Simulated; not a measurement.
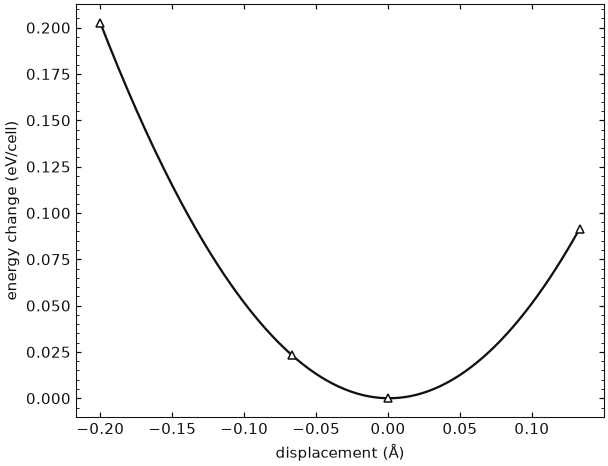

The picture above shows the energy change against displacement for CuO, space group Cccm (No. 66).

The given structure:
```xyz
4
Lattice="2.0425 -2.0504 0.0000 2.0425 2.0504 0.0000 0.0000 0.0000 5.0923" Properties=species:S:1:pos:R:3 pbc="T T T"
Cu    1.0213    1.0252    0.0000
Cu    1.0213   -1.0252    2.5461
O     2.0425    0.0000    1.2731
O     2.0425    0.0000    3.8192
```

Method: one atom of a crystal moved along a line, all else fixed, by plane-wave density functional theory with PAW datasets, free energies less that of the undisturbed cell, pressure positive in compression; scalar-relativistic. Level: PBEsol, no spin polarisation.

wave cutoff 420 eV; k mesh 16×16×10; occupations Gaussian; smearing width 0.15 eV; k shift (0, 0, 0) (mesh steps); start relaxed; moved atom 1; direction (0, 1, 0) (Cartesian unit vector).

From this curve and the settings, what does the calculation give for the force along the direction (sum over moved atoms) and pressure at the same points?

The force along the direction (sum over moved atoms) falls from 1.96 eV/Å at displacement −0.2000 Å to −1.36 eV/Å at 0.1333 Å, and changes sign near 0.00 Å. The pressure goes from 1.742 GPa at displacement −0.2000 Å to 0.791 GPa at 0.1333 Å, not monotonically, with a low of 0.004 GPa at 0.0000 Å.

| displacement (Å) | force along the direction (sum over moved atoms) (eV/Å) | pressure (GPa) |
| --- | --- | --- |
| −0.2000 | 1.96 | 1.742 |
| −0.0667 | 0.69 | 0.204 |
| 0.0000 | 0.00 | 0.004 |
| 0.1333 | −1.36 | 0.791 |

Note: no spin polarisation, a magnetic state may lie lower.

Timing: 4 of the runs behind this (PBEsol single point; inputs of 4 atoms) took 29 to 71 s of wall time each, on one thread of Arm Neoverse V2. Launch command: `dft run input.yaml --threads 1 --pin off --max-ram 2560MiB --backend cpu --events-out ev --progress --plain --runs-dir out`. The hosts were shared with other jobs. The program was a development build.
